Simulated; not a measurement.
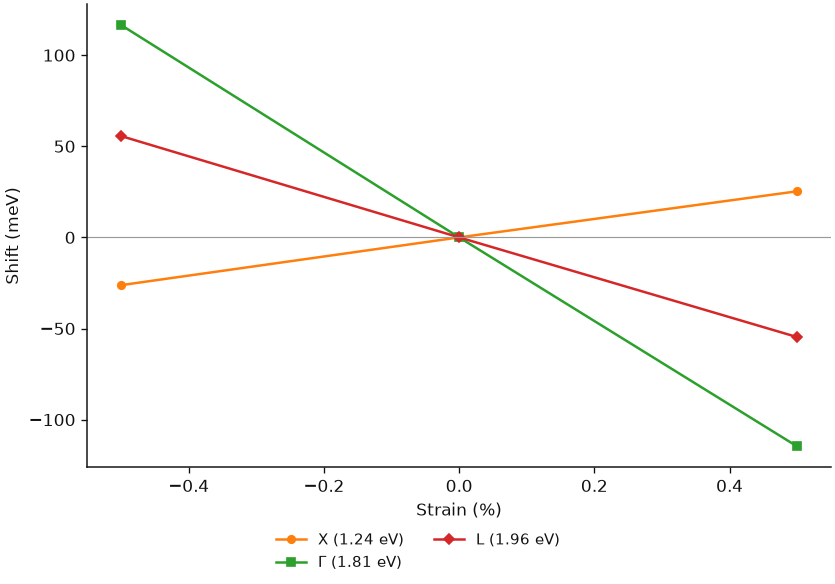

Shifts of the lowest conduction level at the points named, against the centre of the valence top at Γ (unstrained energies in the legend).

System: zincblende AlAs, space group F-43m, 2 atoms in the primitive cell, in a cell relaxed beforehand; cubic a = 5.675 Å. Here all lengths are changed by ±0.5 %, and the atoms are carried along without relaxing. Computed with an electronic-structure code: PBEsol, built-in PAW set, spin-orbit coupling, no magnetisation, 8×8×8 k mesh, 420 eV cutoff, fixed occupations.

> How fast does each conduction level move?

For each 1 % of strain: +52 meV at X, −231 meV at Γ and −110 meV at L. Over dlnV = 3 % that gives deformation potentials of +1.7 eV at X, −7.7 eV at Γ and −3.7 eV at L, against the valence top.

The PAW data sets were made with another functional. LDA, GGA and most meta-GGA functionals understate gaps.

Time and hardware: 3 timed runs behind this (inputs of 2 atoms) needed 3.1 to 3.2 s of wall time each, on one thread of AMD EPYC 9R45 (Zen 5). The hosts were shared, so the times are rough. The program was a development build.
